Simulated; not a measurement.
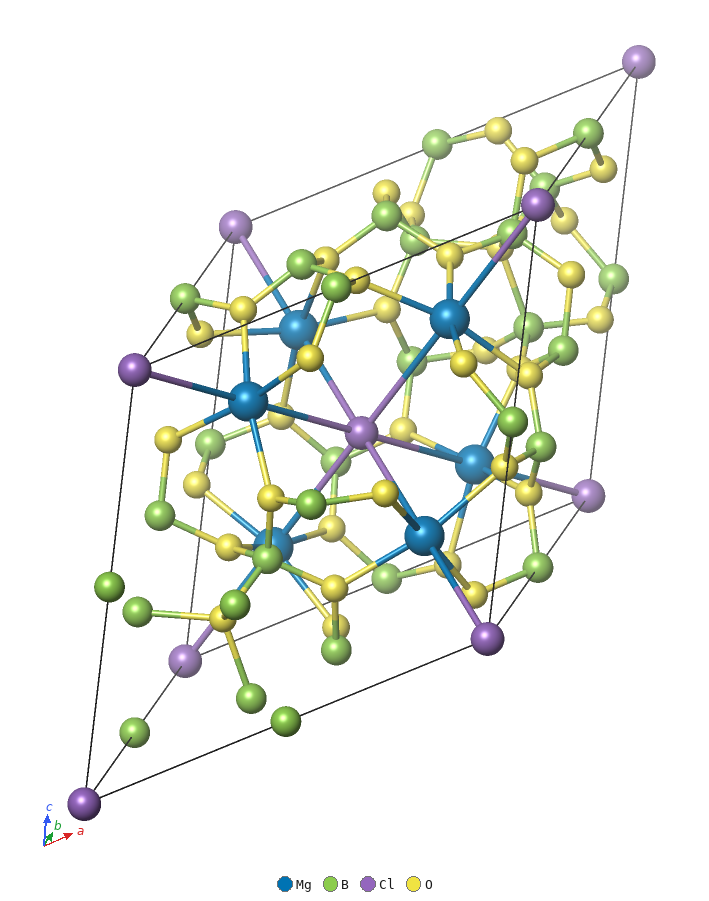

We look at a ball-and-stick model of the crystal slightly off an axis. Lines trace the edges of the unit cell.

The lattice constants are a = 8.505 Å, b = 8.505 Å, c = 8.505 Å, α = 60.00°, β = 60.00°, γ = 60.00°.

The composition is Mg3B7ClO13.

Which of the Bravais lattices applies?

Answer. Face-centred cubic.

What does the coordination shell of Cl look like?

Answer. Six Mg in an octahedral arrangement at about 3.0 Å.

Give the coordination environment of B.

Answer. Four O in a distorted tetrahedral arrangement at about 1.4 to 1.7 Å.

How far does the bonding extend?

Answer. The bonds build a three-dimensional framework.

The initial geometry was a structure listed in the Materials Project. Earlier steps of the study may have refined or changed the cell and positions. The program was used for an electronic-structure calculation on it.

Run time: the run behind this (48 atoms in its input) needed 2.6 min of wall time on one thread of Intel Xeon Platinum 8259CL (Skylake/Cascade Lake). The host was shared with other jobs. The program was a development build.
